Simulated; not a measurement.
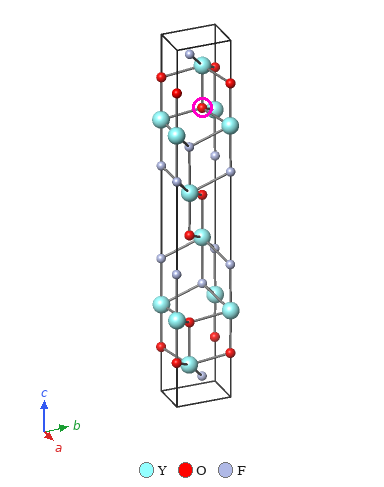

Drawn in the ball-and-stick manner and seen slightly off an axis. The drawn cell (a repeat of the simulation cell) is drawn as a box.

The composition is YOF.

Describe the bonded network.

The bonds build a three-dimensional framework.

One atom is circled. What is it, and what surrounds it?

It is an oxygen atom, bonded to four Y in a distorted tetrahedral arrangement.

Its origin is a structure as deposited in the Crystallography Open Database. Later steps of the study changed the cell or its atoms. It went into a calculation with the program.

Cost: the run behind this (6 atoms in its input, 2 SCF iterations) took 35 s on one thread of Arm Neoverse V2, with a peak memory of 0.46 GiB. The host was shared, and the program was a development build.
